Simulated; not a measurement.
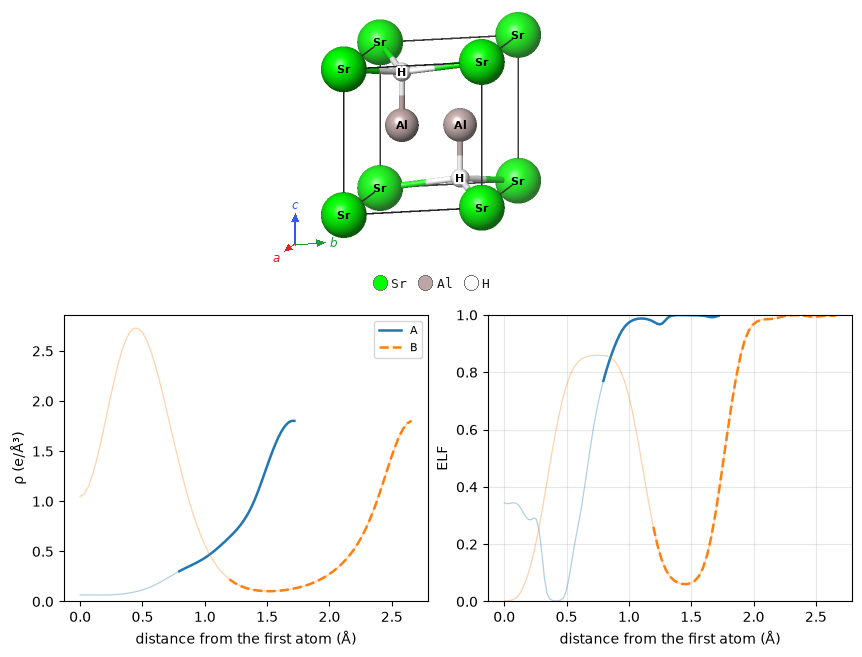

Figure. SrAl$_{2}$H$_{2}$. Valence charge density (pseudo) and ELF along straight lines between neighbouring atoms. Thin, pale parts lie inside the atomic spheres. The structure is drawn too.

Space group P-3m1.

All numbers below come from DFT PBE, scalar-relativistic, plane waves, PAW.

Core electrons are frozen (PAW), and the valence fields are smoothed inside the atomic spheres.

Input

```
crystal:
  lattice:
    - [4.525297939, 0.0, 0.0]
    - [-2.2626489695, 3.9190229748, 0.0]
    - [0.0, 0.0, 4.7214]
  atoms:
    - { symbol: Sr, position: [0.0, 0.0, 0.0] }
    - { symbol: Al, position: [0.3333333333, 0.6666666667, 0.4589] }
    - { symbol: Al, position: [0.6666666667, 0.3333333333, 0.5411] }
    - { symbol: H, position: [0.3333333333, 0.6666666667, 0.0976] }
    - { symbol: H, position: [0.6666666667, 0.3333333333, 0.9024] }
basis:
  ecutwfc: 420
kpoints:
  mp_grid: { grid: [12, 12, 8] }
hamiltonian:
  xc: pbe
scf:
  occupations: { method: gaussian, width: 0.1 }
output:
  forces: true
  stress: true
  eigenvalues: true
  write_density: true
  write_potential: true
  elf: true
  volumetric_format: npy
relax:
  adjacent_minimum: "off"
  f_tol: 0.005
  max_steps: 80
  cell: { stress_tol: 0.05 }
```

Run with:

```sh
dft run input.yaml --threads 1 --pin off --max-ram 2560MiB --backend cpu --events-out ev --progress --plain --runs-dir out
```

Below, planes, directions and counts refer to the conventional cell (a = 4.54 Å, b = 4.54 Å, c = 4.71 Å, α = 90.00°, β = 90.00°, γ = 120.00°).

The fields are those of the relaxed geometry.

Which curve belongs to which contact (Al–H and Sr–H)? The first atom named is at distance zero.

Answer. Curve A: Al–H (1.72 Å): ρ at the midpoint is about 0.34 e/Å³; the ELF climbs to about 1 towards the hydrogen. Curve B: Sr–H (2.66 Å): the density is about 0.14 e/Å³ at the midpoint; the ELF climbs to about 1 towards the hydrogen.

Time and hardware: a run of the PBE cell relaxation behind this (5 atoms in its input) took 2.4 min of wall time on one thread of Intel Xeon at 2.5 GHz (Skylake/Cascade Lake), with a peak memory of 0.47 GiB. The host was shared, so the time is rough. The program was a development build.
